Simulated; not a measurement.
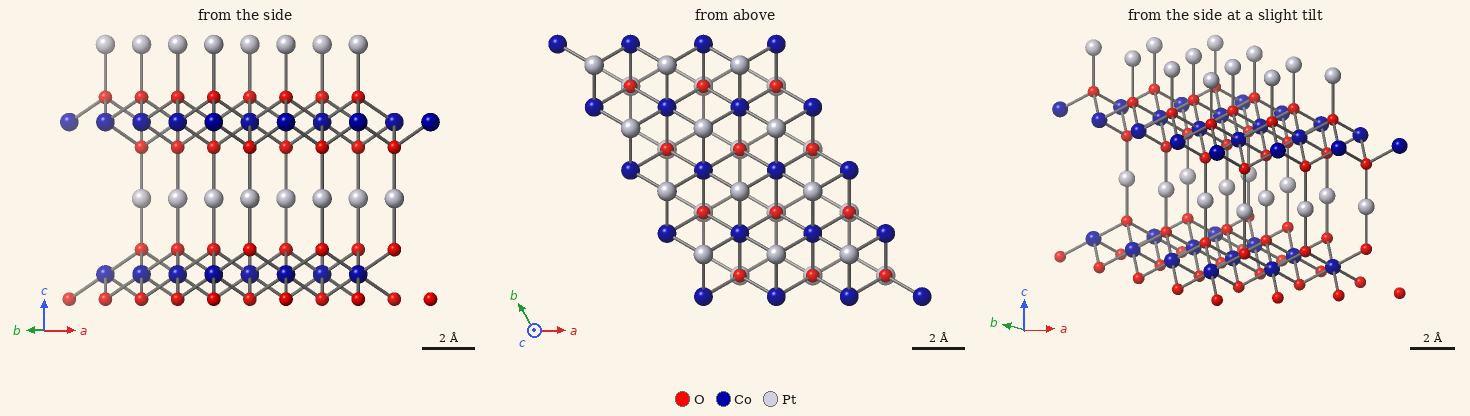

A ball-and-stick picture of a periodic slab, seen from the side, from above and from the side at a slight tilt. The surface normal points up in side views; the vacuum is left out. 3×4 cells are drawn in the plane, with atoms at the edges repeated.

The cell holds 2 Co, 2 Pt, 4 O. The slab was cut from bulk CoPtO2 (R-3m).

> Give the termination of both faces.

The top face ends in Pt, the bottom face in O. The faces differ, so the slab can carry a dipole.

> How thick is it?

About 10 Å from the lowest to the highest atom.

> What is the stacking of atomic planes, top to bottom?

Eight planes: Pt / O / Co / O / Pt / O / Co / O.

> Index the surface.

(0 0 1).

Results below were computed with DFT PBEsol, scalar-relativistic, plane waves, PAW; the settings were a cutoff energy of 420 eV, k-point mesh 12×12×1, Gaussian smearing of 0.1 eV, no spin polarisation (a spin-restricted run, not always the ground state).

> What work functions does the calculation give?

5.44 eV at the top and 7.66 eV at the bottom.

Provenance: a structure based on an entry of the Materials Project, from which, or from its relaxed cell, a slab was cut. The atoms were relaxed in a fixed cell with the program, DFT PBEsol, scalar-relativistic, plane waves, PAW, but for four held in place.

Some atoms or directions were held in place while the rest relaxed, and force components of up to 1.6 eV/Å remain.

Cost: a run of the PBEsol relaxation behind this (8 atoms in its input) needed 2.4 min (wall time) on 2 threads of Intel Xeon at 2.5 GHz (Skylake/Cascade Lake), with a peak memory of 0.58 GiB. Command: `dft run input.yaml --threads 2 --pin off --max-ram 5120MiB --backend cpu --events-out ev --progress --plain --runs-dir out`. The host was shared, and the program was a development build.
